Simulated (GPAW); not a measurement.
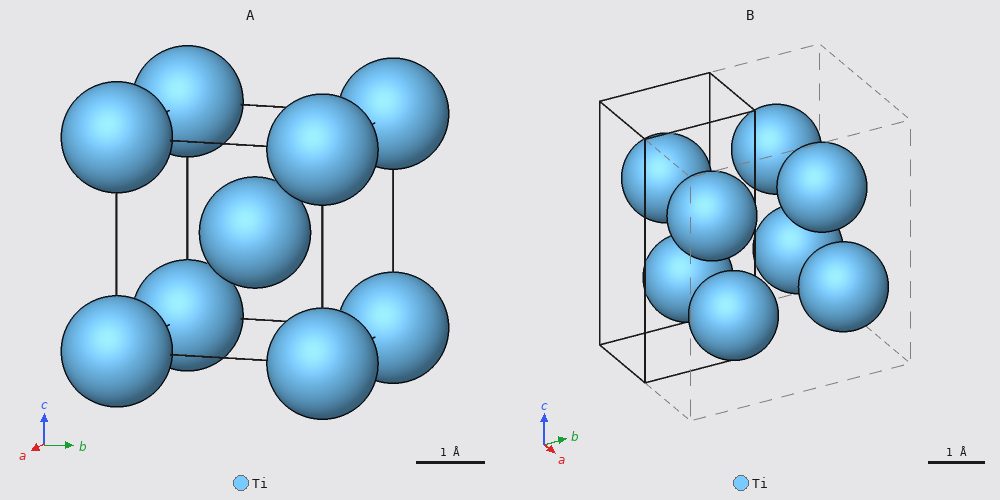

Two structures of Ti, each relaxed (cell and atoms) at zero pressure; conventional cells in solid outline, small ones repeated, each panel with its own scale. Alike in all runs: GPAW 26.7.0; functional PBEsol; potentials PAW data sets generated in the run's folder for this functional; cutoff 600 eV; occupations fermi-dirac, width 0.05 eV; no spin polarisation; no spin-orbit coupling.

**Name the structure in each panel.**

A: body-centred cubic (W type), Im-3m; B: hexagonal close-packed (Mg type), P6₃/mmc.

**Which of these is lowest in energy, and how far above it do the others lie?**

B, then A (+115 meV/atom), static energies at zero smearing.

**Collect the results in a table.**

| panel | space group | E − E(lowest) (meV/atom) | volume (Å³/atom) |
| --- | --- | --- | --- |
| B | P6₃/mmc | 0 | 16.6 |
| A | Im-3m | 115 | 16.5 |

The starts are database entries or structure types tried for this composition, and the most stable form need not be among them.

Caveat: the grids may change between steps.

Timing: of two timed runs behind this (PBEsol cell relaxation), the shorter took 33 s of wall time and the longer 4 min, on one thread of Arm Neoverse V1 or Intel Xeon at 2.5 GHz (Skylake/Cascade Lake). The hosts were shared with other jobs, which can slow a run.
